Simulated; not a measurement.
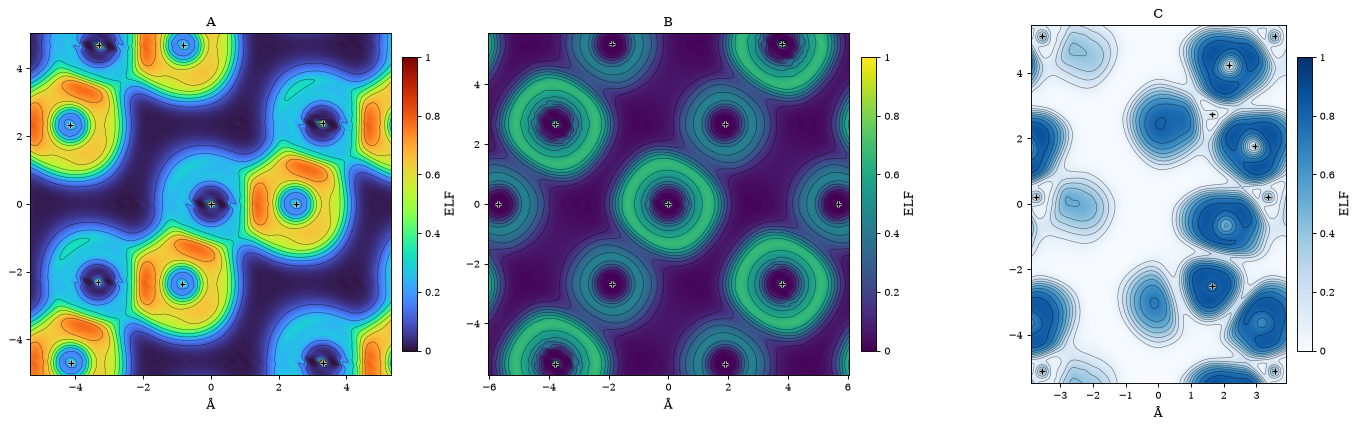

The electron localisation function of 3 systems, each on a plane through atoms (crosses mark nuclei in the plane).

The calculation used an electronic-structure code, DFT PBE, scalar-relativistic, plane waves, PAW.

System 1: Ga₁₅As₁₆ (cell with a defect), the (011̄) plane of the calculation cell. Computed without spin polarisation.

```
Ga As
1.0
    -5.74598   -5.74598    5.74598
     5.74598    5.74598    5.74598
    -5.74598    5.74598   -5.74598
Ga As
15 16
Direct
  0.49972 0.50011 0.00827
  0.24999 0.74967 0.00802
  0.74997 0.50026 0.75013
  0.49183 0.74205 0.74162
  0.25001 0.00025 0.75012
  0.00811 0.50011 0.49982
  0.74150 0.74193 0.49185
  0.49211 0.99190 0.49220
  0.24990 0.25837 0.49971
  0.00791 0.74971 0.25010
  0.74996 0.00020 0.25003
  0.49969 0.25847 0.25004
  0.00018 0.00866 0.00023
  0.75849 0.25038 0.00031
  0.00017 0.25031 0.75856
  0.02398 0.27419 0.02406
  0.24990 0.25233 0.75093
  0.00197 0.49999 0.75089
  0.49789 0.24905 0.49793
  0.24995 0.50033 0.47641
  0.99873 0.74803 0.49806
  0.75088 0.25239 0.25013
  0.47612 0.50031 0.25007
  0.25008 0.72708 0.25023
  0.00211 0.00110 0.25007
  0.75083 0.50004 0.00216
  0.49790 0.74800 0.99885
  0.24995 0.00108 0.00221
  0.74907 0.75142 0.74908
  0.50125 0.99935 0.74926
  0.74918 0.99930 0.50132
```

System 2: TePb, the (100) plane of the calculation cell. Space group Fm-3m; a cell that goes back to a database of computed crystals (as listed there, or changed since), not necessarily the ambient phase.

```
Te Pb
1.0
    -6.56956    6.56956   -6.56956
    -6.56956   -6.56956    6.56956
     6.56956    6.56956    6.56956
Te Pb
16 16
Direct
  0.25000 0.25000 0.50000
  0.00000 0.50000 0.50000
  0.00000 0.25000 0.75000
  0.75000 0.75000 0.50000
  0.75000 0.50000 0.75000
  0.75000 0.25000 0.00000
  0.50000 0.00000 0.50000
  0.50000 0.75000 0.75000
  0.50000 0.50000 0.00000
  0.50000 0.25000 0.25000
  0.25000 0.00000 0.75000
  0.25000 0.75000 0.00000
  0.25000 0.50000 0.25000
  0.00000 0.00000 0.00000
  0.00000 0.75000 0.25000
  0.75000 0.00000 0.25000
  0.00000 0.00000 0.50000
  0.75000 0.25000 0.50000
  0.75000 0.00000 0.75000
  0.50000 0.50000 0.50000
  0.50000 0.25000 0.75000
  0.50000 0.00000 0.00000
  0.25000 0.75000 0.50000
  0.25000 0.50000 0.75000
  0.25000 0.25000 0.00000
  0.25000 0.00000 0.25000
  0.00000 0.75000 0.75000
  0.00000 0.50000 0.00000
  0.00000 0.25000 0.25000
  0.75000 0.75000 0.00000
  0.75000 0.50000 0.25000
  0.50000 0.75000 0.25000
```

System 3: HfSi₇O₁₆ (cell with a defect), the (011) plane of the calculation cell. 

```cif
data_structure
_symmetry_space_group_name_H-M 'P 1'
_symmetry_Int_Tables_number 1
_cell_length_a 7.1083
_cell_length_b 7.1083
_cell_length_c 7.3717
_cell_angle_alpha 90.000
_cell_angle_beta 90.000
_cell_angle_gamma 90.000
_cell_volume 372.47
loop_
_atom_site_label
_atom_site_type_symbol
_atom_site_fract_x
_atom_site_fract_y
_atom_site_fract_z
_atom_site_occupancy
Hf1 Hf 0.50000 0.50000 0.00000 1
Si1 Si 0.00000 0.50000 0.52523 1
Si2 Si 0.00000 0.00000 0.00000 1
Si3 Si 0.50000 0.00000 0.47477 1
Si4 Si 0.76961 0.25700 0.26361 1
Si5 Si 0.25700 0.23039 0.73639 1
Si6 Si 0.23039 0.74300 0.26361 1
Si7 Si 0.74300 0.76961 0.73639 1
O1 O 0.93068 0.31647 0.40986 1
O2 O 0.44394 0.28174 0.85191 1
O3 O 0.42520 0.82129 0.35576 1
O4 O 0.90926 0.84061 0.87029 1
O5 O 0.84061 0.09074 0.12971 1
O6 O 0.31647 0.06932 0.59014 1
O7 O 0.28174 0.55606 0.14809 1
O8 O 0.82129 0.57480 0.64424 1
O9 O 0.71826 0.44394 0.14809 1
O10 O 0.17871 0.42520 0.64424 1
O11 O 0.15939 0.90926 0.12971 1
O12 O 0.68353 0.93068 0.59014 1
O13 O 0.57480 0.17871 0.35576 1
O14 O 0.09074 0.15939 0.87029 1
O15 O 0.06932 0.68353 0.40986 1
O16 O 0.55606 0.71826 0.85191 1
```

**Which map belongs to which system?**

Panel A is system 1, Ga₁₅As₁₆: the plane holds Ga and As. Ga–As (2.51 Å): the ELF peaks at about 0.80 between the atoms. Panel B is system 2, TePb: the plane holds Te and Pb. Te–Pb (3.28 Å): the ELF peaks at about 0.65 in the valence shell of Te, 1.3 Å from its nucleus, and drops to about 0.25 between the two atoms. Panel C is system 3, HfSi₇O₁₆: the plane holds Hf, Si and O. Si–O (1.63 Å): the ELF peaks at about 0.85 between the atoms: a polar covalent bond.

Wall time of the runs: PBE single point (32 atoms), 5.5 s; PBE relaxation (2 runs, 24 to 31 atoms), 6.2 s to 10 min each. They ran on 8 threads of Arm Neoverse N1 or Intel Xeon 6975P-C (Granite Rapids). Launch command: `dft run input.yaml --threads 8 --pin off --max-ram 16384MiB --backend cpu --events-out ev --progress --plain --runs-dir out`. The times give a sense of scale, and aren't a controlled comparison. The hosts were shared, and the program was a development build.
